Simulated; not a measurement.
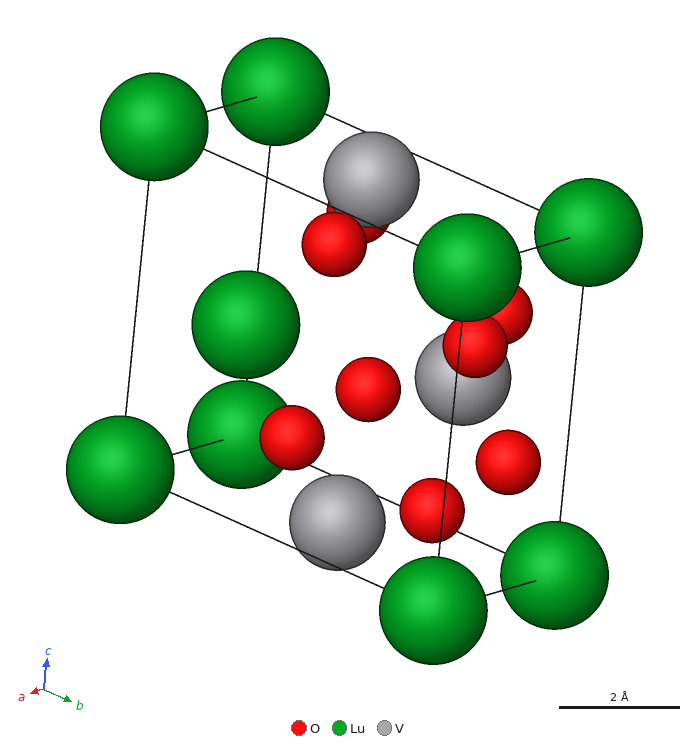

The crystal in a spheres-only representation, seen slightly off an axis. The frame is the simulation cell; atoms at its boundary are shown with their periodic copies.

```yaml
crystal:
  lattice:
    - [-3.50500, 3.50500, 3.09500]
    - [3.50500, -3.50500, 3.09500]
    - [3.50500, 3.50500, -3.09500]
  atoms:
    - { symbol: O, position: [0.54000, 0.35000, 0.19000] }
    - { symbol: O, position: [0.10000, 0.41000, 0.31000] }
    - { symbol: O, position: [0.16000, 0.35000, 0.81000] }
    - { symbol: O, position: [0.10000, 0.79000, 0.69000] }
    - { symbol: O, position: [0.21000, 0.90000, 0.31000] }
    - { symbol: O, position: [0.65000, 0.46000, 0.81000] }
    - { symbol: O, position: [0.59000, 0.90000, 0.69000] }
    - { symbol: O, position: [0.65000, 0.84000, 0.19000] }
    - { symbol: Lu, position: [0.00000, 0.00000, 0.00000] }
    - { symbol: Lu, position: [0.75000, 0.25000, 0.50000] }
    - { symbol: V, position: [0.50000, 0.50000, 0.00000] }
    - { symbol: V, position: [0.25000, 0.75000, 0.50000] }
```

Electronic-structure method: DFT, PAW plane waves, PBE. Parameters: plane-wave cutoff 420 eV, a 6×6×6 k-point mesh, Fermi-Dirac smearing of 0.1 eV, no spin polarisation. The pressure of the cell is 18 GPa.

Q: What charge does Bader's analysis assign to each element?

A: Lu +2.23 e; V +2.19 e; O -1.10 e.

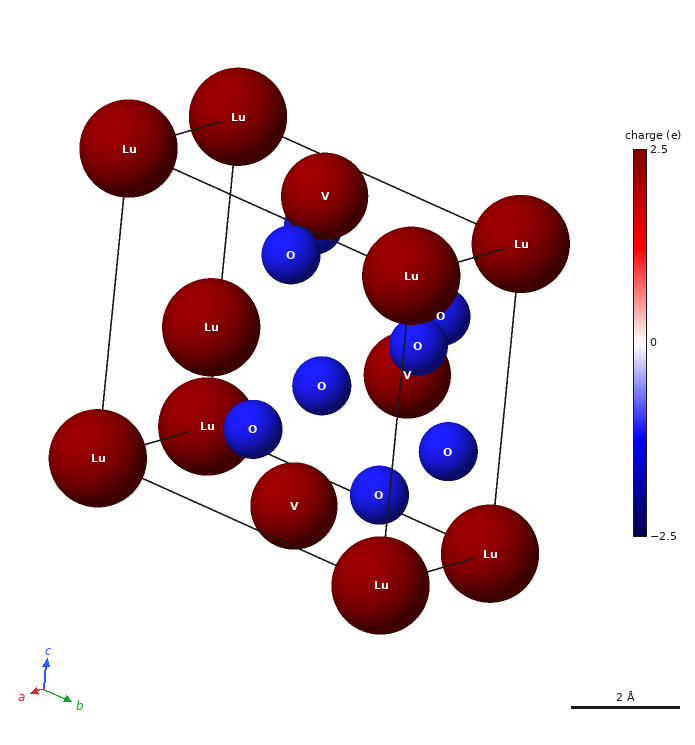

The atoms coloured by those charges.

About the cell: it is a structure as deposited in the Crystallography Open Database, and it is unrelaxed. It was the input of a calculation with the program.

At this level of theory the cell isn't at rest (compressed, at 18 GPa and force components up to 3.5 eV/Å), so its distances can differ from those at equilibrium, the more so the softer the solid.

Run time: the run behind this (12 atoms in its input) took 99 s of wall time on one thread (processor not recorded). The program was a development build.
